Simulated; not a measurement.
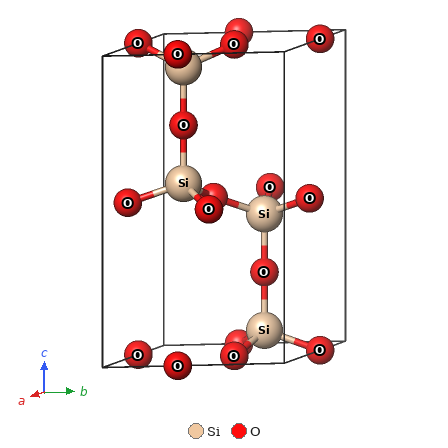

System: SiO₂, space group P6_322 (No. 182). The picture shows the cell.

The given structure:
```
CELL_PARAMETERS angstrom
5.06344 0.00000 0.00000
-2.53172 4.38506 0.00000
0.00000 0.00000 8.59434
ATOMIC_POSITIONS crystal
Si 0.66667 0.33333 0.93716
Si 0.66667 0.33333 0.56284
Si 0.33333 0.66667 0.06284
Si 0.33333 0.66667 0.43716
O 0.00000 0.41420 0.00000
O 0.41420 0.41420 0.50000
O 0.58580 0.00000 0.50000
O 0.58580 0.58580 0.00000
O 0.00000 0.58580 0.50000
O 0.66667 0.33333 0.75000
O 0.33333 0.66667 0.25000
O 0.41420 0.00000 0.00000
```

How it was computed, with an electronic-structure code: Born effective charges by linear response at the zone centre, in units of the proton charge, Cartesian axes of the given cell; DFT, PBEsol, plane waves, PAW. Level: PBEsol, no spin polarisation.

```csv
setting,value
periodic directions,3
potentials,PAW
wave cutoff,420 eV
k mesh,6×6×2
```

Predict the mean Born effective charge of each atom. The cases: Si 1; Si 2; Si 3; Si 4; O 1; O 2; O 3; O 4; O 5; O 6; O 7; O 8.

Si 1, Si 2, Si 3 and Si 4 share the largest size, 3.38 e, and the charges add up to 0.00 e. O 6 and O 7 are equally anisotropic; for O 6: its diagonal components run from −3.26 to −0.99 e. The Born charge xx, in e, is 3.337 for Si 1, 3.337 for Si 2, 3.337 for Si 3, 3.337 for Si 4, −2.320 for O 1, −2.320 for O 2, −1.046 for O 3, −2.320 for O 4, −2.320 for O 5, −0.988 for O 6, −0.988 for O 7 and −1.046 for O 8. The Born charge zz, in e, is 3.479 for Si 1, 3.479 for Si 2, 3.479 for Si 3, 3.479 for Si 4, −1.231 for O 1, −1.231 for O 2, −1.231 for O 3, −1.231 for O 4, −1.231 for O 5, −3.264 for O 6, −3.264 for O 7 and −1.231 for O 8.

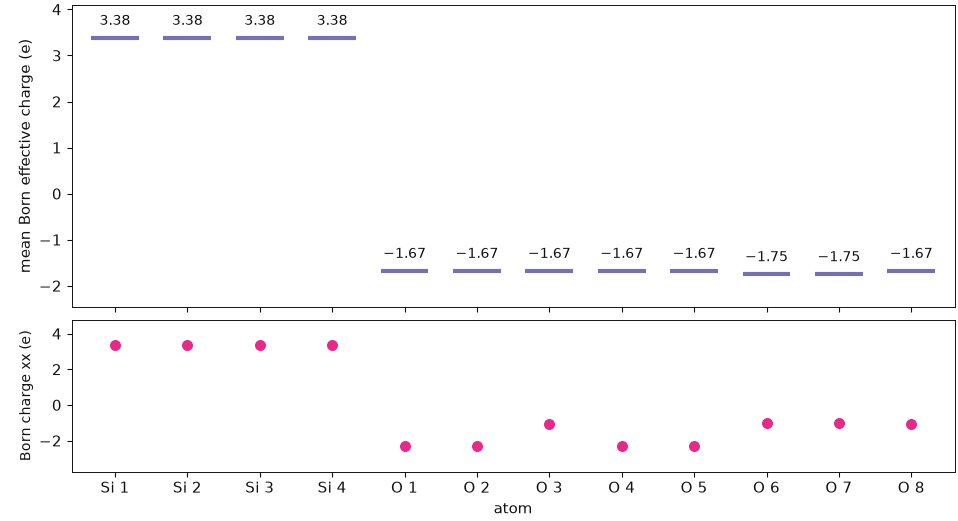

Limits of the calculation: empty bands loosely converged; reference bands not vouched for.

Timing: the PBEsol phonon run behind this took 30 s (wall time) on one NVIDIA H100 GPU, with 2 threads of AMD EPYC 7R13 (Zen 3). The host was shared with other jobs. The program was a development build.
